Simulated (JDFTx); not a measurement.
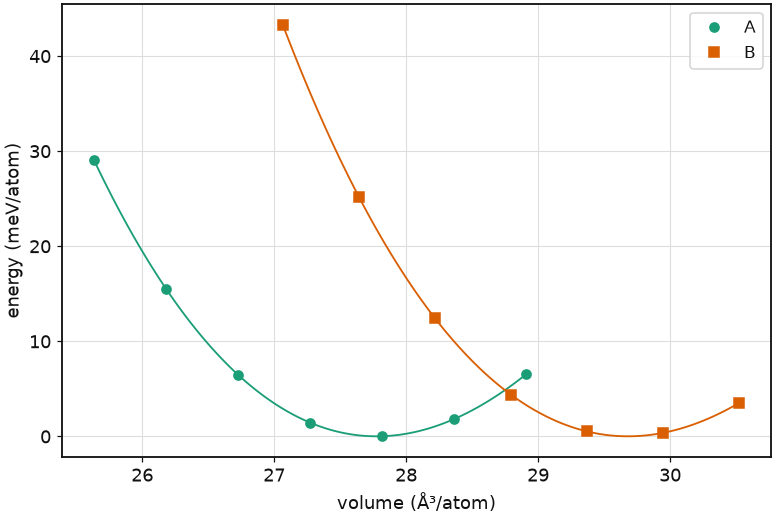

The figure compares two calculations of the energy against volume, each curve from its own zero. The first is for SnSb, space group Fm-3m (No. 225).

The cell holds 2 atoms.

Method: plane-wave DFT, no spin polarisation; energies at scaled volumes of the given cell, shape and fractions fixed, counted from the fit's minimum, third-order Birch-Murnaghan fit (JDFTx 1.7.0 (patched build)). Level: PBE.

```csv
setting,value
k mesh,8×8×8
occupations,Fermi–Dirac
smearing width,0.05 eV
potentials,PseudoDojo SR PBE 0.5 standard
wave cutoff,1088 eV
density cutoff,4354 eV
```

In the second, Sb is replaced by Se on all its sites, which gives SnSe in the same structure. The second calculation uses wave cutoff 1170.09 eV.

Which of A and B is the second calculation, and what did the change do?

A. The equilibrium volume falls from 29.68 to 27.78 Å³/atom (−6.4 %) and the bulk modulus falls from 49.8 to 48.7 GPa (−2.2 %).

For SnSb, limits of the calculation: forces may be off by hundredths of eV/Å.

For SnSe, limits of the calculation: empty levels loose; forces may be off by hundredths of eV/Å.

V0 and the bulk modulus come from third-order Birch–Murnaghan fits.
